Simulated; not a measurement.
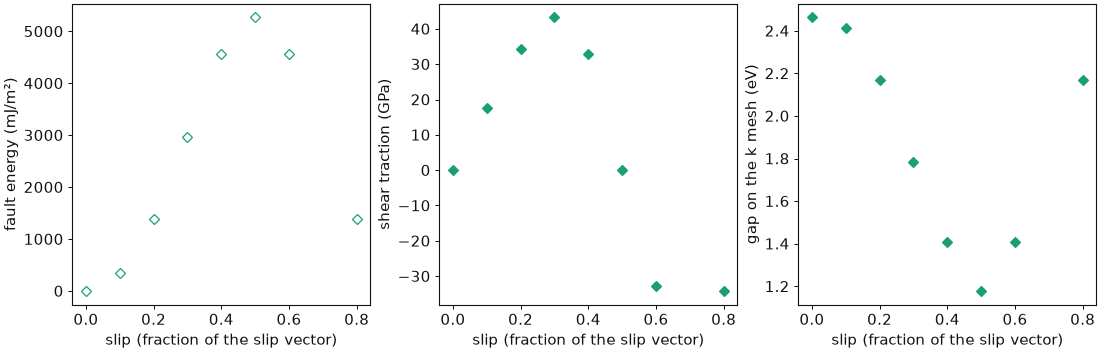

The picture above shows the fault energy, shear traction and gap on the k mesh against slip for BaTiO₃, space group Amm2 (No. 38).

The given structure:
```yaml
crystal:
  lattice:
    - [0.00000, 2.89056, -2.91590]
    - [-3.97239, 0.00000, 0.00000]
    - [0.00000, 8.67167, 8.74770]
  atoms:
    - { symbol: Ba, position: [0.98840, 0.00000, 0.92072] }
    - { symbol: Ba, position: [0.98840, 0.00000, 0.25405] }
    - { symbol: Ba, position: [0.98840, 0.00000, 0.58738] }
    - { symbol: Ti, position: [0.47219, 0.50000, 0.09279] }
    - { symbol: Ti, position: [0.47219, 0.50000, 0.42612] }
    - { symbol: Ti, position: [0.47219, 0.50000, 0.75945] }
    - { symbol: O, position: [0.51271, 0.00000, 0.07928] }
    - { symbol: O, position: [0.51271, 0.00000, 0.41261] }
    - { symbol: O, position: [0.51271, 0.00000, 0.74595] }
    - { symbol: O, position: [0.02363, 0.50000, 0.08124] }
    - { symbol: O, position: [0.02363, 0.50000, 0.41457] }
    - { symbol: O, position: [0.02363, 0.50000, 0.74790] }
    - { symbol: O, position: [0.50684, 0.50000, 0.24231] }
    - { symbol: O, position: [0.50684, 0.50000, 0.57564] }
    - { symbol: O, position: [0.50684, 0.50000, 0.90897] }
```

Calculation: rigid slide of a crystal across a plane by tilting cell vector c, one fault a cell, unrelaxed, by plane-wave density functional theory with PAW datasets, free energies less that of the undisturbed cell; scalar-relativistic. Level: PBE, no spin polarisation.

```csv
setting,value
wave cutoff,420 eV
k mesh,7×7×3
occupations,Gaussian
smearing width,0.05 eV
k shift,"(0, 0, 0) (mesh steps)"
start,relaxed
height of the cut,0 (fraction of cell vector c)
slip vector,"(0, 1) (multiples of cell vectors a and b)"
```

The points at slip 0.6 and 0.8 follow from computed ones by symmetry.

> How high is the barrier to slip, and is there a metastable fault?

The highest fault energy among the points, the barrier to rigid slip along this vector, is 5270 mJ/m² at slip 0.5; no local minimum, hence no metastable fault, shows among the points.

> Read off the course of the shear traction.

It goes from 0.00 GPa at slip 0.0 to −34.20 GPa at 0.8, not monotonically, with a high of 43.25 GPa at 0.3.

Caveats: odd k mesh can miss points on the zone edge.

The computed values:

```csv
slip (fraction of the slip vector),fault energy (mJ/m²),shear traction (GPa),gap on the k mesh (eV)
0.0,0.0,0.00,2.463
0.1,349.0,17.59,2.413
0.2,1387.2,34.20,2.168
0.3,2969.0,43.25,1.785
0.4,4562.9,32.88,1.406
0.5,5268.7,0.00,1.178
0.6,4562.9,-32.88,1.406
0.8,1387.2,-34.20,2.168
```

Time and hardware: 6 of the runs behind this (PBE single point; inputs of 15 atoms) took 72 s to 1.7 min of wall time each (median 92 s), on 2 threads of Intel Xeon at 2.5 GHz (Skylake/Cascade Lake). Launch command: `dft run input.yaml --threads 2 --pin off --max-ram 5120MiB --backend cpu --events-out ev --progress --plain --runs-dir out`. The hosts were shared, and the program was a development build.
